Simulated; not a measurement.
# Single-point calculation of B3CN3O

System: B3CN3O (slab, 8 atoms in the cell).
Method: DFT, PBE, dispersion d3bj, paw_fr, spin-orbit coupling.

The structure derives from an entry of the Crystallography Open Database.

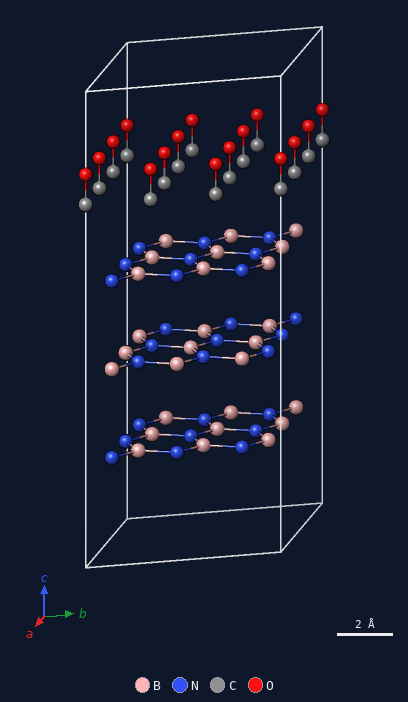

Fig. 1: The input geometry (ball-and-stick view of the 3 × 3 repeat of the cell, with the vacuum cut short, seen slightly off an axis).

## The input
```yaml
crystal:
  lattice:
    - [2.5064380638, 0.0, 0.0]
    - [-1.2532190319, 2.1706390363, 0.0]
    - [0.0, 0.0, 26.7668480153]
  atoms:
    - { symbol: B, position: [0.3333333333, 0.6666666667, 0.3175570016] }
    - { symbol: "N", position: [0.6666666667, 0.3333333333, 0.3175570016] }
    - { symbol: B, position: [0.6666666667, 0.3333333333, 0.4421405581] }
    - { symbol: "N", position: [0.3333333333, 0.6666666667, 0.4421539245] }
    - { symbol: B, position: [0.3333333333, 0.6666666667, 0.5663388903] }
    - { symbol: "N", position: [0.6666666667, 0.3333333333, 0.5662463885] }
    - { symbol: C, position: [0.0, 0.0, 0.6839497553] }
    - { symbol: O, position: [0.0, 0.0, 0.7263060697] }
basis:
  ecutwfc: 420
kpoints:
  mp_grid: { grid: [12, 12, 1] }
hamiltonian:
  xc: pbe
  dispersion: d3bj
  pseudopotentials: { kind: paw_fr }
scf:
  occupations: { method: gaussian, width: 0.05 }
output:
  forces: true
  eigenvalues: true
efield:
  axis: 3
  dipole_correction: true
  ramp_width: 0.04
magnetization:
  noncollinear: true
  spin_orbit: true
```

Run on 1 thread of Intel Xeon (Granite Rapids), 32 GiB of memory available, shared host.

Launch command:
```bash
dft run input.yaml --threads 1 --pin off --max-ram 2560MiB --backend cpu --events-out ev --progress --plain --runs-dir out
```

## Log
```
Engine: dft, x86_64-unknown-linux-gnu
Pseudopotentials: kind: paw_fr
Pseudopotential: B, paw_fr, valence charge 3, recommended cutoff 420 eV (normal), B.paw#standard-fr
Pseudopotential: N, paw_fr, valence charge 5, recommended cutoff 420 eV (normal), N.paw#standard-fr
Pseudopotential: C, paw_fr, valence charge 4, recommended cutoff 420 eV (normal), C.paw#standard-fr
Pseudopotential: O, paw_fr, valence charge 6, recommended cutoff 420 eV (normal), O.paw#standard-fr
Functional definition: PBE
  parameter kappa = 0.804
  parameter beta = 0.06672455060314922
  exchange = pbe_x(kappa = kappa, mu = beta*pi^2/3)
  correlation = pbe_c(beta = beta)
non-collinear run that drives no moment, with spin-orbit: no starting moment large enough to seed its density (crystal.atoms[].spin), no starting occupations that ask for one, no magnetisation constraint and no magnetic field, so the semilocal B_xc is pinned to zero
Crystal: 8 atoms, lattice volume = 145.627 Å³
Basis set: ecut = 420 eV, 2831 PW (Γ), exchange–correlation on 36×36×360 points (8 copies of the dense FFT grid, shifted against one another)
Bands: 50, of which v1, the nominal top of the filled ones, is band 34 counted from 1 (33 counted from 0)
Symmetry: 6 space group operations + 6 with time reversal
Space group: P3m1 (ITA 156), of the structure as read, at distance tolerance 5.3e-5 Å
k-points: 19 of 144 (time reversal used)
Projection manifold: j_resolved (fully-relativistic pseudo-atomic orbitals)
Non-local potential: B, projectors of the file, l = 0: 2, l = 1: 4, l = 2: 2
Non-local potential: N, projectors of the file, l = 0: 2, l = 1: 4, l = 2: 2
Non-local potential: C, projectors of the file, l = 0: 2, l = 1: 4, l = 2: 2
Non-local potential: O, projectors of the file, l = 0: 2, l = 1: 4, l = 2: 2
PAW form: soft (Blöchl's): semilocal exchange-correlation on the pseudo side does not see the compensation charge
PAW one-centre angular grid: B, 110 points (default); XC on 64 Gauss nodes
PAW one-centre angular grid: N, 110 points (default); XC on 64 Gauss nodes
PAW one-centre angular grid: C, 110 points (default); XC on 64 Gauss nodes
PAW one-centre angular grid: O, 110 points (default); XC on 64 Gauss nodes
Initial wavefunctions: pseudopotential atomic-orbital guess
Functional: x = pbe(κ = 0.804, μ = 0.2195149727645171), c = pbe(β = 0.06672455060314922)
SCF iter   1: F=—  HF=-2449.733219 eV  |F-HF|=—  |Δ(HF+E_count)|=         —  Δρ=1.14e-1  dr2=1.78e1  dr2_m=0.00e0 (ungated)  ethr=3.10e-3  |M|=0.00e0 ∫|m|=0.00e0 μB  |m|>n=0.0e0 m-floor=0.0e0 τ_xc=0.0e0  β_m=0.30  p=-0.000 e·Å  D=-1.12e-7 V/Å  ΔV_dip=0.00 eV  dr2_dipole=9.79e-3  V_vac-E_F(+/−)=8.07/8.07 eV  ⟨swp⟩=9.1  Hψ=5782  notcnv=0  defer=27
efield: sawtooth ramp at fractional position 0.0019 (placed from the atoms, in the widest stretch of the axis that holds none; the zero of the levels goes with the place), width 0.0400; the density the first Hamiltonian is built on has a dipole p = -0.000 e·Å; the dipole correction subtracts the counter field D = -1.12e-7 V/Å, which shifts the + side's vacuum level by +0.00 eV against the − side's; the planar-averaged density in the ramp window peaks in size at 5.7e-7 e/Å³
preconditioner: auto → Resta (q_TF=auto, 2.141 Å⁻¹)  ε∞=2.2  [insulator: Δε(μ)=2.638 eV  Ē_g=16.449 eV  σ=0.050 eV  W_gap=1.00  n_scr=18 (ndim 8)  ℏωp=17.9 eV  f_vac=0.466  D(μ)=0.00/eV (n_scr^D=0)  ε∞_Penn≈2.2  vacuum switching on, ρ_ref=2.0e-2 e/Å³]
spin=Noncollinear: Resta preconditioning applied to the charge; magnetization (m_x, m_y, m_z) channels mix plain (no charge-response kernel on spin).
SCF iter   2: F=—  HF=-2445.253611 eV  |F-HF|=—  |Δ(HF+E_count)|=    4.48e0  Δρ=5.86e-2  dr2=4.53e0  dr2_m=0.00e0 (ungated)  ethr=3.10e-3  |M|=0.00e0 ∫|m|=0.00e0 μB  |m|>n=0.0e0 m-floor=0.0e0 τ_xc=0.0e0  β_m=0.42  p=-0.023 e·Å  D=-2.89e-2 V/Å  ΔV_dip=0.77 eV  dr2_dipole=1.94e-2  V_vac-E_F(+/−)=8.25/7.48 eV  ⟨swp⟩=3.2  Hψ=1972  notcnv=0  defer=182
SCF iter   3: F=—  HF=-2443.915370 eV  |F-HF|=—  |Δ(HF+E_count)|=    1.34e0  Δρ=2.87e-2  dr2=1.14e0  dr2_m=0.00e0 (ungated)  ethr=3.10e-3  |M|=0.00e0 ∫|m|=0.00e0 μB  |m|>n=0.0e0 m-floor=0.0e0 τ_xc=0.0e0  β_m=0.44  p=0.031 e·Å  D=3.87e-2 V/Å  ΔV_dip=-1.04 eV  dr2_dipole=2.52e-2  V_vac-E_F(+/−)=5.62/6.65 eV  ⟨swp⟩=4.7  Hψ=2347  notcnv=0  defer=197
SCF iter   4: F=—  HF=-2443.686316 eV  |F-HF|=—  |Δ(HF+E_count)|=   2.29e-1  Δρ=1.32e-2  dr2=2.04e-1  dr2_m=0.00e0 (ungated)  ethr=3.10e-3  |M|=0.00e0 ∫|m|=0.00e0 μB  |m|>n=0.0e0 m-floor=0.0e0 τ_xc=0.0e0  β_m=0.47  p=-0.001 e·Å  D=-1.69e-3 V/Å  ΔV_dip=0.05 eV  dr2_dipole=4.45e-3  V_vac-E_F(+/−)=6.08/6.04 eV  ⟨swp⟩=3.5  Hψ=1936  notcnv=0  defer=202
SCF iter   5: F=—  HF=-2443.652605 eV  |F-HF|=—  |Δ(HF+E_count)|=   3.37e-2  Δρ=2.66e-3  dr2=6.17e-3  dr2_m=0.00e0 (ungated)  ethr=6.00e-4  |M|=0.00e0 ∫|m|=0.00e0 μB  |m|>n=0.0e0 m-floor=0.0e0 τ_xc=0.0e0  β_m=0.69  p=0.007 e·Å  D=8.26e-3 V/Å  ΔV_dip=-0.22 eV  dr2_dipole=3.49e-4  V_vac-E_F(+/−)=5.63/5.85 eV  ⟨swp⟩=3.8  Hψ=1613  notcnv=0  defer=204
SCF iter   6: F=—  HF=-2443.655514 eV  |F-HF|=—  |Δ(HF+E_count)|=   2.91e-3  Δρ=7.47e-4  dr2=2.02e-3  dr2_m=0.00e0 (ungated)  ethr=1.81e-5  |M|=0.00e0 ∫|m|=0.00e0 μB  |m|>n=0.0e0 m-floor=0.0e0 τ_xc=0.0e0  β_m=0.60  p=-0.006 e·Å  D=-7.97e-3 V/Å  ΔV_dip=0.21 eV  dr2_dipole=4.05e-4  V_vac-E_F(+/−)=5.82/5.61 eV  ⟨swp⟩=2.8  Hψ=1525  notcnv=0  defer=215
SCF iter   7: F=—  HF=-2443.655219 eV  |F-HF|=—  |Δ(HF+E_count)|=   2.94e-4  Δρ=3.03e-4  dr2=2.29e-4  dr2_m=0.00e0 (ungated)  ethr=5.95e-6  |M|=0.00e0 ∫|m|=0.00e0 μB  |m|>n=0.0e0 m-floor=0.0e0 τ_xc=0.0e0  β_m=0.72  p=-0.003 e·Å  D=-3.58e-3 V/Å  ΔV_dip=0.10 eV  dr2_dipole=3.75e-5  V_vac-E_F(+/−)=5.76/5.66 eV  ⟨swp⟩=2.7  Hψ=1175  notcnv=0  defer=205
SCF iter   8: F=—  HF=-2443.655222 eV  |F-HF|=—  |Δ(HF+E_count)|=   2.43e-6  Δρ=1.10e-4  dr2=1.27e-5  dr2_m=0.00e0 (ungated)  ethr=6.72e-7  |M|=0.00e0 ∫|m|=0.00e0 μB  |m|>n=0.0e0 m-floor=0.0e0 τ_xc=0.0e0  β_m=0.71  p=-0.001 e·Å  D=-1.79e-3 V/Å  ΔV_dip=0.05 eV  dr2_dipole=2.36e-9  V_vac-E_F(+/−)=5.72/5.67 eV  ⟨swp⟩=2.4  Hψ=1213  notcnv=0  defer=205
SCF iter   9: F=—  HF=-2443.655192 eV  |F-HF|=—  |Δ(HF+E_count)|=   2.97e-5  Δρ=3.61e-5  dr2=1.68e-6  dr2_m=0.00e0 (ungated)  ethr=3.75e-8  |M|=0.00e0 ∫|m|=0.00e0 μB  |m|>n=0.0e0 m-floor=0.0e0 τ_xc=0.0e0  β_m=0.68  p=-0.002 e·Å  D=-1.88e-3 V/Å  ΔV_dip=0.05 eV  dr2_dipole=3.49e-8  V_vac-E_F(+/−)=5.72/5.67 eV  ⟨swp⟩=2.0  Hψ=1392  notcnv=0  defer=205
SCF iter  10: F=-2443.655192 eV  HF=-2443.655192 eV  |F-HF|=4.49e-8  |Δ(HF+E_count)|=   2.26e-7  Δρ=8.12e-6  dr2=7.52e-8  dr2_m=0.00e0 (ungated)  ethr=2.94e-10  |M|=0.00e0 ∫|m|=0.00e0 μB  |m|>n=0.0e0 m-floor=0.0e0 τ_xc=0.0e0  p=-0.002 e·Å  D=-1.93e-3 V/Å  ΔV_dip=0.05 eV  dr2_dipole=3.16e-9  V_vac-E_F(+/−)=5.72/5.67 eV  ⟨swp⟩=21.6  Hψ=8166  notcnv=0
SCF 1 converged in 10 iterations: F = -2443.655192 eV  dr2 = 7.52e-8
  greatest PAW one-centre occupation: 0.898 electrons in one spin orbital (limit 2), on the O atom at site 7 (counted from 0), in its partial waves of l = 0
```

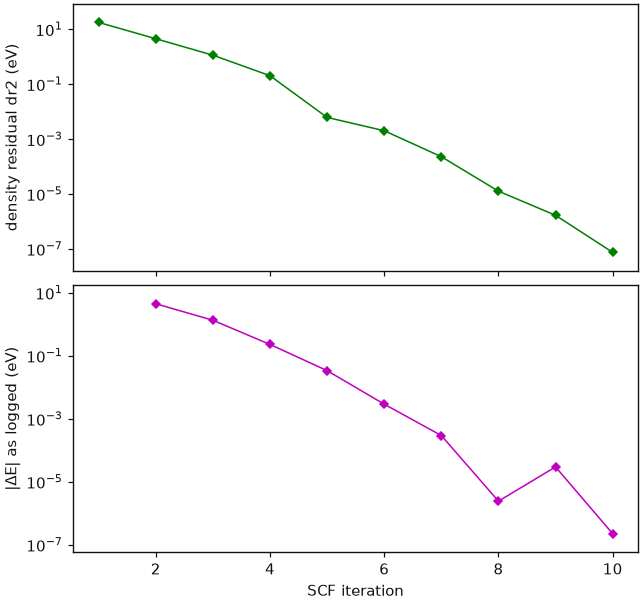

Fig. 2: Convergence of the self-consistent field: density residual dr2 and size of the energy change against the SCF iteration. The residual falls at every step.

```
SCF converged after 10 iterations
Magnetization: |M| = 0.0000 μB,  M = (+0.0000, +0.0000, +0.0000) μB
Absolute magnetization: 0.0000 μB (∫|m|)
  site 0: m = (+0.0000, +0.0000, +0.0000) μB, |m| = 0.0000 μB  (R = 0.60 Å)
  site 1: m = (+0.0000, +0.0000, +0.0000) μB, |m| = 0.0000 μB  (R = 0.60 Å)
  site 2: m = (+0.0000, +0.0000, +0.0000) μB, |m| = 0.0000 μB  (R = 0.60 Å)
  site 3: m = (+0.0000, +0.0000, +0.0000) μB, |m| = 0.0000 μB  (R = 0.60 Å)
  site 4: m = (+0.0000, +0.0000, +0.0000) μB, |m| = 0.0000 μB  (R = 0.60 Å)
  site 5: m = (+0.0000, +0.0000, +0.0000) μB, |m| = 0.0000 μB  (R = 0.60 Å)
  site 6: m = (+0.0000, +0.0000, +0.0000) μB, |m| = 0.0000 μB  (R = 0.47 Å)
  site 7: m = (+0.0000, +0.0000, +0.0000) μB, |m| = 0.0000 μB  (R = 0.47 Å)
Free energy (F): -2443.655192 eV
Harris-Foulkes:  -2443.655192 eV  (|F-HF|=4.49e-8)
Internal energy: -2443.655192 eV  (E = F + TS)
E sigma→0 (E₀):  -2443.655192 eV
Fermi energy:    -0.307379 eV
Dipole field:    D = -0.002018 V/Å  (p = -0.001624 e·Å, saw-weighted, corrected)
Work function:   Φ+ = 5.7239 eV   Φ− = 5.6700 eV
Levels:          The Fermi level and band energies are counted from a zero that moves with the ramp; work functions are not
--- Per-component energies (eV) ---
  E_band       = -285.513653
  E_kinetic    = 808.996160
  E_local      = -21541.019267  (includes V_loc(G=0)·N_el)
  E_nonlocal   = 251.862017
  E_hartree    = 10398.976892
  E_xc         = -395.414958
  E_vxc        = -492.619239  (∫ρ·V_xc dr)
  E_paw        = -877.609634  (= ΣΔE_a)
  E_vpaw       = -110.688327  (= ΣTr[D̂ρ^β])
  E_aug_tail   = 0.002753  (compensation charges beyond the density's cutoff)
  E_efield     = 0.000002  (sawtooth field / dipole correction)
  E_vefield    = -0.002381  (∫n·V_field dr)
  E_ewald      = 8911.547860
  E_disp       = -0.997018  (pairwise vdW)
  E_smearing   = -0.000000  (= −TS)
  E_closure    = 0.000000  (closes the sum)
  Σ components = -2443.655192   (vs F -2443.655192, Δ=0.00e0)
--- Forces (eV/Å), atoms counted from 1 ---
  atom   1  B     -0.00000000     0.00000000     0.02346015
  atom   2  N      0.00000000    -0.00000000    -0.02334913
  atom   3  B      0.00000000    -0.00000000     0.00740685
  atom   4  N      0.00000000     0.00000000    -0.00729581
  atom   5  B      0.00000000     0.00000000    -0.00542214
  atom   6  N      0.00000000    -0.00000000     0.00552226
  atom   7  C      0.00000000    -0.00000000     0.01283178
  atom   8  O     -0.00000000    -0.00000000    -0.01307662
  max |Σ_I F_I| component: 7.74e-5 eV/Å
--- Band table (eV; the first three rows and the last of 19) ---
  k-point 0: bands = ["-25.3082", "-25.3082", "-18.2300", "-18.2300", "-18.1207", "-18.1207", "-18.0247", "-18.0247", "-10.7136", "-10.7136", "-6.9265", "-6.9265", "-6.3140", "-6.3140", "-5.5705", "-5.5705", "-4.8642", "-4.8642", "-4.4608", "-4.4608", "-4.4369", "-4.4369", "-1.8321", "-1.8321", "-1.8193", "-1.8193", "-1.8128", "-1.8128", "-1.8048", "-1.8048", "-1.8000", "-1.8000", "-1.7919", "-1.7919", "4.4935", "4.4935", "5.1367", "5.1367", "5.5983", "5.5983", "5.8790", "5.8790", "6.5603", "6.5603", "6.5771", "6.5771", "6.9043", "6.9043", "7.2931", "7.2931"]
  k-point 1: bands = ["-25.2309", "-25.2308", "-18.0951", "-18.0951", "-17.9874", "-17.9874", "-17.8929", "-17.8929", "-10.5997", "-10.5996", "-6.9234", "-6.9193", "-6.1625", "-6.1619", "-5.4468", "-5.4459", "-4.7868", "-4.7864", "-4.5264", "-4.5237", "-4.4949", "-4.4918", "-2.3829", "-2.3829", "-2.3634", "-2.3634", "-2.3575", "-2.3575", "-2.0848", "-2.0848", "-2.0640", "-2.0640", "-2.0544", "-2.0544", "4.7222", "4.7225", "5.3480", "5.3482", "5.8013", "5.8024", "6.1015", "6.1015", "6.1337", "6.1345", "6.4558", "6.4558", "7.1306", "7.1312", "7.5055", "7.5056"]
  k-point 2: bands = ["-25.0127", "-25.0125", "-17.6977", "-17.6977", "-17.5947", "-17.5947", "-17.5052", "-17.5052", "-10.2745", "-10.2744", "-7.1488", "-7.1401", "-5.6915", "-5.6913", "-5.1572", "-5.1543", "-4.7206", "-4.7195", "-4.6663", "-4.6622", "-4.1458", "-4.1434", "-3.7905", "-3.7904", "-3.7620", "-3.7615", "-3.7561", "-3.7560", "-2.7160", "-2.7160", "-2.6921", "-2.6921", "-2.6799", "-2.6799", "4.9226", "4.9232", "5.3726", "5.3731", "6.0280", "6.0287", "6.1621", "6.1622", "6.4452", "6.4456", "6.7496", "6.7497", "7.7149", "7.7153", "8.0119", "8.0120"]
  k-point 18: bands = ["-23.8079", "-23.8079", "-14.4784", "-14.4778", "-14.4649", "-14.4643", "-14.4641", "-14.4635", "-8.4303", "-8.4299", "-8.3911", "-8.3900", "-8.3550", "-8.3514", "-8.3111", "-8.3102", "-8.1703", "-8.1675", "-8.1553", "-8.1525", "-7.6488", "-7.6424", "-7.6341", "-7.6276", "-7.6273", "-7.6209", "-2.5165", "-2.5165", "-0.5423", "-0.5422", "-0.5363", "-0.5362", "-0.4874", "-0.4874", "1.3894", "1.4021", "1.4614", "1.4743", "4.2025", "4.2026", "4.2429", "4.2430", "4.3193", "4.3195", "10.6781", "10.6782", "11.7471", "11.7478", "12.7586", "12.7654"]
```

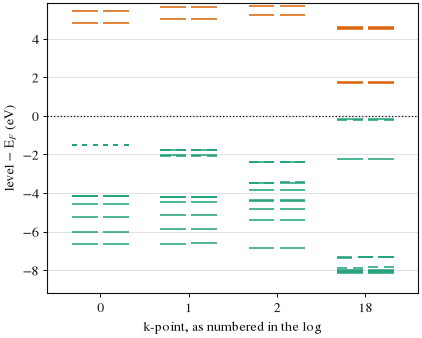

Fig. 3: Kohn–Sham levels near the Fermi level (dotted) at the few k-points that the log prints; levels within 0.02 eV of each other stand side by side. Among these points the highest filled and lowest empty levels are 1.88 eV apart; the gap on the full mesh, 0.36 eV, has an edge at a point that isn't printed.

## Summary

```tsv
quantity	value
outcome	converged
electrons treated	34
free energy	−2443.6552 eV
Fermi energy	−0.307 eV
gap on the k-point mesh	0.36 eV
net moment of the cell	0.00 μB
integrated absolute moment	0.00 μB
largest force (length of the vector)	0.023 eV/Å
wall time	26 s
peak memory	0.72 GiB
```

Settings chosen away from the usual ones: hamiltonian.pseudopotentials set to {"kind": "paw_fr"}; magnetization set to {"noncollinear": true, "spin_orbit": true}.
